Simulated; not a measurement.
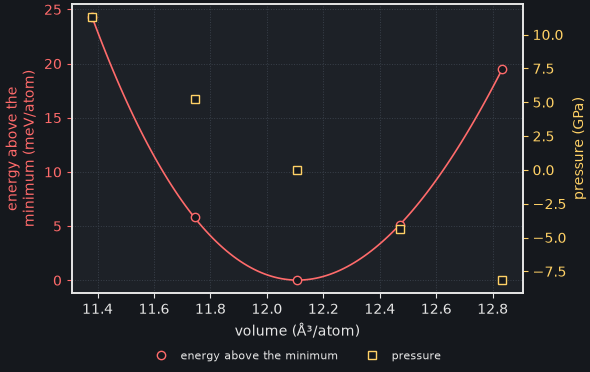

Plotted: energy above the minimum and pressure against volume for AlNi, space group Pm-3m (No. 221).

Cell as given: a = 2.893 Å, b = 2.893 Å, c = 2.893 Å, α = 90.00°, β = 90.00°, γ = 90.00°; 2 atoms.

How it was computed, with an electronic-structure code: third-order Birch-Murnaghan fit to density functional energies at scaled volumes of the given relaxed cell, shape and atoms relaxed at each volume (as far as symmetry leaves them free); energies count from the fitted minimum; plane waves with PAW datasets, Γ-centred k mesh. Level: PBE, no spin polarisation.

```csv
setting,value
wave cutoff,420 eV
k mesh,14×14×14
occupations,Gaussian
smearing width,0.1 eV
```

The numbers behind the figure:

```
volume (Å³/atom)  energy above the minimum (meV/atom)  pressure (GPa)
          11.381                                 24.3           11.30
          11.744                                  5.8            5.21
          12.107                                  0.0            0.02
          12.471                                  5.1           -4.40
          12.834                                 19.5           -8.16
```

Note: no spin polarisation, a magnetic state may lie lower.

Wall times with 2 atoms in the input, where recorded: PBE single point (4 runs), 2.5 to 3.4 s each; PBE cell relaxation, 9.8 s. They ran on one thread of Intel Xeon Platinum 8375C (Ice Lake). This isn't a like-for-like benchmark. The hosts were shared, and the program was a development build.
